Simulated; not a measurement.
## Single-point calculation, with input and output: Al$_{4}$As$_{5}$

- system: Al$_{4}$As$_{5}$ (slab, 9 atoms in the cell)
- method: DFT PBEsol, scalar-relativistic, plane waves, PAW, no spin polarisation

The structure derives from an entry of the Crystallography Open Database. It belongs to a series of runs on one base structure; here: (1 0 0) slab cut from the bulk. Figures and captions count atoms from 1; the log counts them from 0 in places.

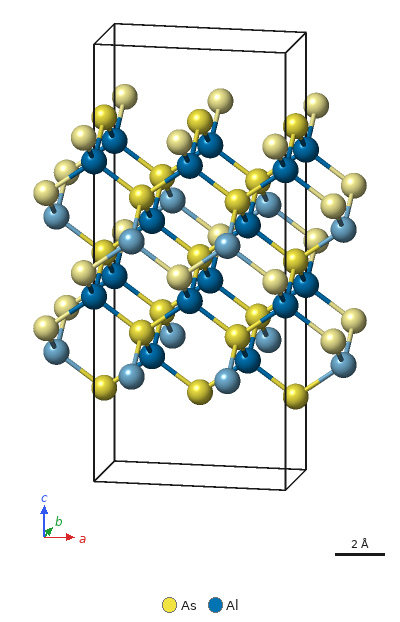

*The structure as given in the input (ball-and-stick view of the 2 × 1 repeat of the cell, with the vacuum cut short, seen slightly off an axis; neighbours outside the cell are drawn fainter).*

Near neighbours in the crystal (not all of them lie inside the picture): As has 2 Al at 2.46 Å; Al has 4 As at 2.46 Å; As has 4 Al at 2.46 Å.

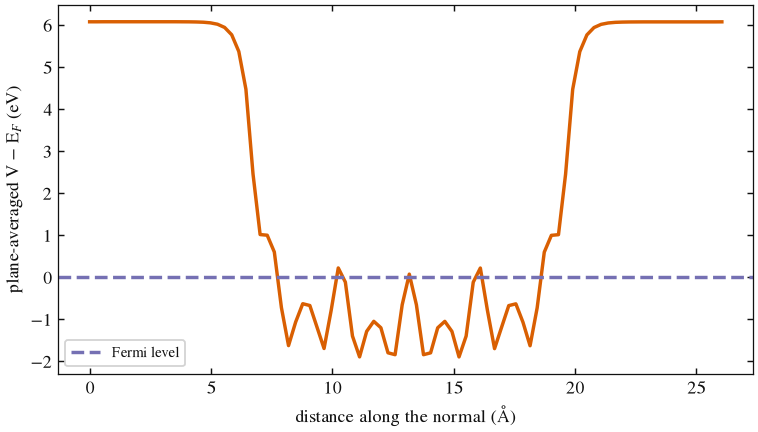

*Plane average of the electrostatic potential energy of an electron across the cell, from the Fermi level.*

The vacuum level lies 6.07 eV above the Fermi level.

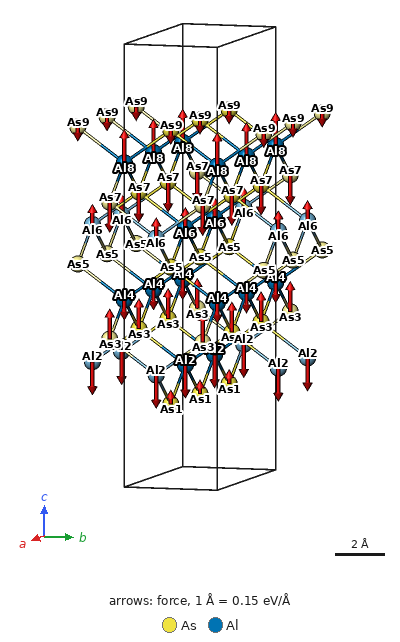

*Forces on the atoms as red arrows (ball-and-stick view of the 2 × 1 repeat of the cell, with the vacuum cut short, seen slightly off an axis; neighbours outside the cell are drawn fainter; atoms are numbered from 1 in the order of the input).*

The largest act on Al2, Al8 (0.21 eV/Å); As3, As7 (0.19 eV/Å); Al4, Al6 (0.13 eV/Å); As1, As9 (0.09 eV/Å). The geometry is not a stationary point of this energy.

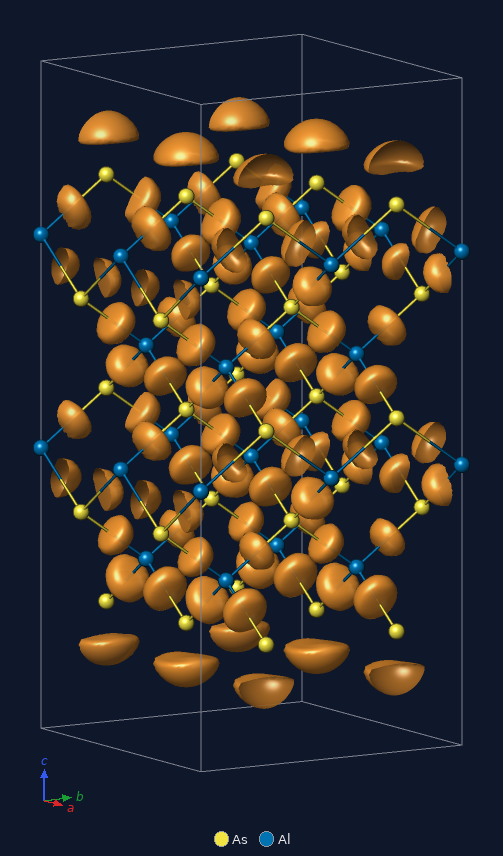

*Isosurface of the ELF at 0.8 (orange), seen at an oblique angle. Core shells and regions of very low density are left out. Sticks mark near contacts.*

Counts are for one cell; the picture repeats the cell along the surface. Profiles from the grid: Al–As (2.46 Å): the ELF peaks at about 0.90 between the atoms, as expected for localised, shared-pair bonding. The plotted fields are those of the smooth pseudo-waves, so they aren't physical inside the PAW spheres.

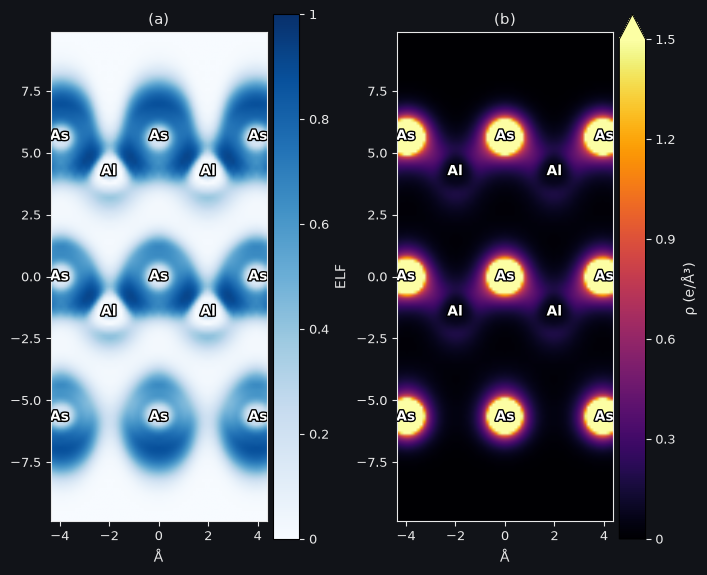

*(a) ELF; (b) valence pseudo-density on the (100) plane of the calculation cell, a cut from vacuum to vacuum.*

Atoms in the plane: As and Al. Al–As (2.46 Å): ρ at the midpoint is about 0.47 e/Å³; the ELF peaks at about 0.90 between the atoms, which marks a shared electron pair. The density dies away to nearly zero in the vacuum.

The input and output of the run follow.

**Input file**
```yaml
crystal:
  lattice:
    - [4.0125456552, 0.0, 0.0]
    - [0.0, 4.0125456552, 0.0]
    - [0.0, 0.0, 26.3491929703]
  atoms:
    - { symbol: As, position: [0.0, 0.5, 0.2846386987] }
    - { symbol: Al, position: [0.5, 0.5, 0.3384790241] }
    - { symbol: As, position: [0.5, 0.0, 0.3923193494] }
    - { symbol: Al, position: [0.0, 0.0, 0.4461596747] }
    - { symbol: As, position: [0.0, 0.5, 0.5] }
    - { symbol: Al, position: [0.5, 0.5, 0.5538403253] }
    - { symbol: As, position: [0.5, 0.0, 0.6076806506] }
    - { symbol: Al, position: [0.0, 0.0, 0.6615209759] }
    - { symbol: As, position: [0.0, 0.5, 0.7153613013] }
basis:
  ecutwfc: 420
kpoints:
  mp_grid: { grid: [7, 7, 1] }
hamiltonian:
  xc: pbesol
scf:
  occupations: { method: gaussian, width: 0.05 }
output:
  forces: true
  stress: true
  eigenvalues: true
  write_density: true
  write_potential: true
  elf: true
  volumetric_format: npy
efield:
  axis: 3
  dipole_correction: true
  ramp_width: 0.04
```

Command:
```bash
dft run input.yaml --threads 1 --pin off --max-ram 2560MiB --backend cpu --events-out ev --progress --plain --runs-dir out
```

**Output**
```
Engine: dft, aarch64-unknown-linux-gnu
Pseudopotentials: kind: paw
Pseudopotential: As, paw, valence charge 15, recommended cutoff 420 eV (normal), As.paw
Pseudopotential: Al, paw, valence charge 3, recommended cutoff 420 eV (normal), Al.paw
Functional definition: PBEsol
  exchange = pbesol_x
  correlation = pbesol_c
Crystal: 9 atoms, lattice volume = 424.236 Å³
Basis set: ecut = 420 eV, 8289 PW (Γ), exchange–correlation on 54×54×360 points (8 copies of the dense FFT grid, shifted against one another)
Bands: 53, of which v1, the nominal top of the filled ones, is band 44 counted from 1 (43 counted from 0)
Symmetry: 4 space group operations
k-points: 16 of 49
Non-local potential: As, projectors of the file, l = 0: 2, l = 1: 2, l = 2: 3, l = 3: 1
Non-local potential: Al, projectors of the file, l = 0: 2, l = 1: 2, l = 2: 1
PAW form: soft (Blöchl's): semilocal exchange-correlation on the pseudo side does not see the compensation charge
PAW frozen core: As, regenerated for the run's functional, and the local potential with it (the file was generated under x = pbe(κ = 0.804, μ = 0.2195149727645171), c = pbe(β = 0.06672455060314922))
PAW frozen core: Al, regenerated for the run's functional, and the local potential with it (the file was generated under x = pbe(κ = 0.804, μ = 0.2195149727645171), c = pbe(β = 0.06672455060314922))
PAW one-centre angular grid: As, 590 points (default); XC on 64 Gauss nodes
PAW one-centre angular grid: Al, 110 points (default); XC on 64 Gauss nodes
Initial density: superposition of atomic densities (neutral atoms: chi_scale 0, normalization atom), corrected by the library's trained network
Initial wavefunctions: pseudopotential atomic-orbital guess
Functional: x = pbesol(κ = 0.804, μ = 0.12345679012345678), c = pbesol(β = 0.046)
SCF iter   1: F=—  HF=-26163.258276 eV  |F-HF|=—  |Δ(HF+E_count)|=         —  Δρ=2.71e-3  dr2=8.44e-2  ethr=1.77e-3  p=0.000 e·Å  D=6.08e-14 V/Å  ΔV_dip=-0.00 eV  dr2_dipole=9.30e-6  V_vac-E_F(+/−)=6.19/6.19 eV  ⟨swp⟩=7.6  Hψ=3519  notcnv=0  defer=10
efield: sawtooth ramp at fractional position 0.9800 (placed from the atoms, in the widest stretch of the axis that holds none; the zero of the levels goes with the place), width 0.0400; the density the first Hamiltonian is built on has a dipole p = 0.000 e·Å; the dipole correction subtracts the counter field D = 6.08e-14 V/Å, which shifts the + side's vacuum level by -0.00 eV against the − side's; the planar-averaged density in the ramp window peaks in size at 4.1e-6 e/Å³
preconditioner: auto → LDOS  [insulator: Δε(μ)=0.073 eV  Ē_g=7.830 eV  σ=0.050 eV  W_gap=0.58  n_scr=60 (ndim 8)  ℏωp=11.0 eV  f_vac=0.458  D(μ)=7.77/eV (n_scr^D=42)  ε∞_Penn≈3.0  β→1.0]
SCF iter   2: F=—  HF=-26163.236601 eV  |F-HF|=—  |Δ(HF+E_count)|=   2.17e-2  Δρ=1.11e-3  dr2=5.43e-3  ethr=9.70e-5  p=0.000 e·Å  D=2.40e-5 V/Å  ΔV_dip=-0.00 eV  dr2_dipole=2.75e-5  V_vac-E_F(+/−)=6.08/6.08 eV  ⟨swp⟩=2.8  Hψ=1393  notcnv=0  defer=58
SCF iter   3: F=—  HF=-26163.237017 eV  |F-HF|=—  |Δ(HF+E_count)|=   4.16e-4  Δρ=3.91e-4  dr2=1.88e-3  ethr=6.24e-6  p=0.000 e·Å  D=9.96e-7 V/Å  ΔV_dip=-0.00 eV  dr2_dipole=4.04e-10  V_vac-E_F(+/−)=6.09/6.09 eV  ⟨swp⟩=2.0  Hψ=1479  notcnv=0  defer=58
SCF iter   4: F=—  HF=-26163.236769 eV  |F-HF|=—  |Δ(HF+E_count)|=   2.48e-4  Δρ=2.18e-4  dr2=7.83e-4  ethr=2.16e-6  p=0.000 e·Å  D=3.42e-6 V/Å  ΔV_dip=-0.00 eV  dr2_dipole=3.28e-8  V_vac-E_F(+/−)=6.08/6.08 eV  ⟨swp⟩=2.0  Hψ=1487  notcnv=0  defer=58
SCF iter   5: F=—  HF=-26163.236667 eV  |F-HF|=—  |Δ(HF+E_count)|=   1.02e-4  Δρ=8.36e-5  dr2=1.78e-4  ethr=9.00e-7  p=0.000 e·Å  D=2.12e-6 V/Å  ΔV_dip=-0.00 eV  dr2_dipole=8.24e-8  V_vac-E_F(+/−)=6.07/6.07 eV  ⟨swp⟩=2.8  Hψ=1332  notcnv=0  defer=58
SCF iter   6: F=—  HF=-26163.236665 eV  |F-HF|=—  |Δ(HF+E_count)|=   1.79e-6  Δρ=4.33e-5  dr2=6.00e-5  ethr=2.04e-7  p=0.000 e·Å  D=3.13e-6 V/Å  ΔV_dip=-0.00 eV  dr2_dipole=1.05e-7  V_vac-E_F(+/−)=6.07/6.07 eV  ⟨swp⟩=1.9  Hψ=861  notcnv=0  defer=58
SCF iter   7: F=—  HF=-26163.236712 eV  |F-HF|=—  |Δ(HF+E_count)|=   4.72e-5  Δρ=1.46e-5  dr2=7.97e-6  ethr=6.90e-8  p=0.000 e·Å  D=1.11e-7 V/Å  ΔV_dip=-0.00 eV  dr2_dipole=5.16e-8  V_vac-E_F(+/−)=6.07/6.07 eV  ⟨swp⟩=1.6  Hψ=803  notcnv=0  defer=58
SCF iter   8: F=—  HF=-26163.236712 eV  |F-HF|=—  |Δ(HF+E_count)|=   1.89e-7  Δρ=5.10e-6  dr2=4.38e-7  ethr=9.16e-9  p=0.000 e·Å  D=1.06e-6 V/Å  ΔV_dip=-0.00 eV  dr2_dipole=1.06e-7  V_vac-E_F(+/−)=6.07/6.07 eV  ⟨swp⟩=2.0  Hψ=927  notcnv=0  defer=58
SCF iter   9: F=-26163.236712 eV  HF=-26163.236712 eV  |F-HF|=1.64e-8  |Δ(HF+E_count)|=   3.14e-8  Δρ=1.81e-6  dr2=4.38e-8  ethr=1.15e-10  p=-0.000 e·Å  D=-6.29e-7 V/Å  ΔV_dip=0.00 eV  dr2_dipole=1.67e-8  V_vac-E_F(+/−)=6.07/6.07 eV  ⟨swp⟩=18.8  Hψ=7098  notcnv=0
SCF 1 converged in 9 iterations: F = -26163.236712 eV  dr2 = 4.38e-8
  greatest PAW one-centre occupation: 0.999 electrons in one spin orbital (limit 2), on the As atom at site 8 (counted from 0), in its partial waves of l = 2
WARN: The output density's exchange-correlation potential varies sharply where the density is thin. Do not read a vacuum level from v_tot or v_xc, or from such a field of the output density. On a cell that repeats whose density bears no net charge and no dipole along the vacuum's axis use v_es (v_loc + v_h of the components); under efield.dipole_correction with no amplitude use v_es + v_field, which holds any external_charges[].barrier, or the levels of the report's work_function block, which leave it out; under a non-zero efield.amplitude the vacuum is tilted and has no level; on a cell that repeats and bears such a dipole with no correction it is tilted too, and efield.dipole_correction with no amplitude gives each side of its ramp a level where efield: is served; in a cell that repeats whose density bears a net charge (total_charge, or a fill off its count) it is curved and has none; of a slab under crystal.periodic whose density bears no net charge use v_es, which has a level on each side, short of where the two are joined; of another it falls or rises all the way out and has none; of a slab beside external_charges read slab_vacuum_level instead, which it has where they leave it neutral. The grid or the basis barely resolves most such structure, and the values can differ between equally converged runs; as a rule a tighter scf.convergence.dr2_threshold does not remove it. Where the density itself ripples (under the LDA too) a higher basis.ecutwfc lessens it. The files hold the spikes' plane waves up to the density's cutoff. Files: v_tot_of_output_density and the like, and their columns of v_z.tsv (output.write_potential); v_xc_of_output_density and the like, and their columns of v_comp_z.tsv (output.write_potential_components). Measured: with its Gaussian average of σ = 0.25 Å subtracted twice, the exchange-correlation potential is over 0.1 eV at 2 of the grid points where the equally averaged density (valence and model cores) is under 1e-3 e/Å³, and 0.153 eV at the most among them, at an averaged density of 4.5e-9 e/Å³. The input density's (outcome.potential() and, of a run that writes arrays, v_tot and v_xc) is over 0.1 eV, so measured, at 21 points of its own thin density, 0.133 eV at the most. See output.write_potential in the manual, Limitations
SCF converged after 9 iterations
Free energy (F): -26163.236712 eV
Harris-Foulkes:  -26163.236712 eV  (|F-HF|=1.64e-8)
Internal energy: -26163.224208 eV  (E = F + TS)
E sigma→0 (E₀):  -26163.230460 eV
Entropy (-TS):   -0.012504 eV (-1.389 meV/atom)
Fermi energy:    -0.066913 eV
Dipole field:    D = 0.000119 V/Å  (p = 0.000279 e·Å, saw-weighted, corrected)
Work function:   Φ+ = 6.0709 eV   Φ− = 6.0741 eV
Levels:          The Fermi level and band energies are counted from a zero that moves with the ramp; work functions are not
--- Per-component energies (eV) ---
  E_band       = -1890.878218
  E_kinetic    = 602.713374
  E_local      = -54338.705193  (includes V_loc(G=0)·N_el)
  E_nonlocal   = -3299.708421
  E_hartree    = 27254.927118
  E_xc         = -545.659538
  E_vxc        = -505.764662  (∫ρ·V_xc dr)
  E_paw        = -10784.041873  (= ΣΔE_a)
  E_vpaw       = 1140.752475  (= ΣTr[D̂ρ^β])
  E_aug_tail   = 0.000029  (compensation charges beyond the density's cutoff)
  E_efield     = 0.000000  (sawtooth field / dipole correction)
  E_vefield    = 0.000000  (∫n·V_field dr)
  E_ewald      = 14942.341597
  E_core_change = 4.908700  (= ΣΔE_core)
  E_smearing   = -0.012504  (= −TS)
  E_closure    = 0.000000  (closes the sum)
  Σ components = -26163.236712   (vs F -26163.236712, Δ=0.00e0)
--- Forces (eV/Å), atoms counted from 1 ---
  atom   1  As     0.00000000     0.00000000     0.09178979
  atom   2  Al     0.00000000     0.00000000    -0.21092338
  atom   3  As     0.00000000     0.00000000     0.19160823
  atom   4  Al     0.00000000     0.00000000    -0.12988476
  atom   5  As     0.00000000     0.00000000     0.00000813
  atom   6  Al     0.00000000     0.00000000     0.12986457
  atom   7  As     0.00000000     0.00000000    -0.19158629
  atom   8  Al     0.00000000     0.00000000     0.21088589
  atom   9  As     0.00000000     0.00000000    -0.09175879
  max |Σ_I F_I| component: 3.40e-6 eV/Å
--- Stress (GPa, compression-positive) ---
       -0.827475       0.000000       0.000000
        0.000000      -0.827437       0.000000
        0.000000       0.000000       0.013174
  P = ⅓ Tr σ = -0.5472 GPa (-5.472 kbar)
--- Band table (eV; the first three rows and the last of 16) ---
  k-point 0: bands = ["-34.6134", "-34.6133", "-34.6041", "-34.5986", "-34.5986", "-34.5922", "-34.5879", "-34.5594", "-34.5593", "-34.5561", "-34.5560", "-34.5443", "-34.5443", "-34.5395", "-34.5395", "-34.5386", "-34.5386", "-34.5231", "-34.5231", "-34.5119", "-34.5119", "-34.4098", "-34.4097", "-34.4023", "-34.4022", "-11.7723", "-11.2532", "-10.6348", "-9.7534", "-9.6132", "-4.9118", "-3.6401", "-2.1927", "-2.0596", "-2.0596", "-1.4933", "-1.4933", "-0.8215", "-0.8215", "-0.6909", "-0.0888", "-0.0888", "0.1062", "1.0873", "1.0873", "1.6271", "2.2251", "2.7145", "2.7329", "2.9430", "3.5914", "3.6868", "3.8871"]
  k-point 1: bands = ["-34.6132", "-34.6132", "-34.6039", "-34.5987", "-34.5986", "-34.5922", "-34.5879", "-34.5594", "-34.5593", "-34.5561", "-34.5561", "-34.5444", "-34.5443", "-34.5395", "-34.5393", "-34.5387", "-34.5386", "-34.5229", "-34.5228", "-34.5120", "-34.5120", "-34.4098", "-34.4098", "-34.4023", "-34.4020", "-11.6458", "-11.1432", "-10.5579", "-9.7030", "-9.5818", "-4.9036", "-3.8977", "-2.8449", "-2.5855", "-1.9423", "-1.8549", "-1.6682", "-1.3964", "-0.7918", "-0.7660", "-0.1495", "-0.0945", "-0.0540", "0.6326", "1.1420", "2.0305", "2.7925", "3.1574", "3.3089", "3.4263", "3.9976", "4.2289", "4.5548"]
  k-point 2: bands = ["-34.6131", "-34.6127", "-34.6034", "-34.5989", "-34.5986", "-34.5923", "-34.5877", "-34.5595", "-34.5593", "-34.5562", "-34.5562", "-34.5445", "-34.5443", "-34.5394", "-34.5391", "-34.5389", "-34.5386", "-34.5226", "-34.5223", "-34.5121", "-34.5121", "-34.4099", "-34.4098", "-34.4023", "-34.4016", "-11.2929", "-10.8541", "-10.4016", "-9.6588", "-9.4772", "-5.0459", "-4.6459", "-3.8882", "-3.3391", "-2.8158", "-2.0128", "-1.6151", "-1.1627", "-1.1448", "-0.6682", "-0.4310", "-0.2491", "-0.1514", "0.1271", "1.2623", "2.5060", "2.9152", "3.0283", "3.3695", "4.6255", "4.9025", "4.9115", "5.2557"]
  k-point 15: bands = ["-34.6120", "-34.6120", "-34.6020", "-34.5990", "-34.5990", "-34.5928", "-34.5872", "-34.5596", "-34.5595", "-34.5566", "-34.5565", "-34.5447", "-34.5446", "-34.5390", "-34.5390", "-34.5387", "-34.5387", "-34.5211", "-34.5211", "-34.5125", "-34.5125", "-34.4101", "-34.4100", "-34.4013", "-34.4012", "-10.1432", "-9.9979", "-9.9909", "-9.1135", "-9.1132", "-5.2994", "-5.1838", "-4.8261", "-4.8043", "-3.1415", "-3.0746", "-2.5335", "-2.3217", "-2.2974", "-2.2245", "-1.9657", "-0.7407", "-0.6442", "-0.5931", "-0.5731", "2.1765", "2.3750", "2.9839", "3.1414", "3.8128", "4.1156", "4.4147", "4.8960"]
```

**Key numbers**

| quantity | value |
| --- | --- |
| outcome | converged |
| electrons treated | 87 |
| free energy | −26163.2367 eV |
| work function, top face | 6.07 eV |
| work function, bottom face | 6.07 eV |
| Fermi energy | −0.067 eV |
| gap on the k-point mesh | none (metallic) |
| work function (upper face) | 6.07 eV |
| largest force (length of the vector) | 0.211 eV/Å |
| hardware | 1 thread of Arm Neoverse V1, 112 GiB of memory available, shared host |
| wall time | 66 s |
| peak memory | 0.61 GiB |

**Notes**

Warnings of the run: the exchange-correlation potential is rough where the density is thin.
